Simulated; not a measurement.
BN, space group Fmm2 (No. 42), a = 2.508 Å, b = 6.679 Å, c = 4.338 Å, α = 90.00°, β = 90.00°, γ = 90.00°

```csv
site,Wyckoff,x,y,z
B,4a,0.5000,0.0000,0.4999
N,4a,0.5000,0.0000,0.8334
```

Geometry: the structure of a calculation's input, shown in its standard cell.

Question: Describe the coordination of B.

Answer: BN3: an essentially ideal trigonal plane (coordination number 3, S = 0.00; next best trigonal pyramid, S = 3.0). Bonds: 3 × B–N 1.45 Å. The next neighbour, not counted, lies at 2.51 Å.

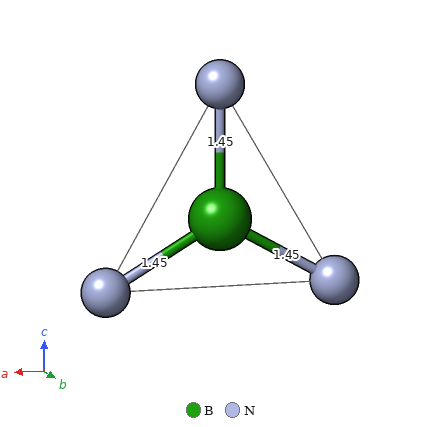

The polyhedron about B. Shape measures S are computed against regular polyhedra or, for capped shapes, the nearer of the equal-edge and equal-bond forms.

Timing: a run of the PBE+D3(BJ) single point behind this (48 atoms in its input) took 12 s (wall time) on 4 threads of Arm Neoverse V1, with a peak memory of 1.1 GiB. The host was shared, and the program was a development build.
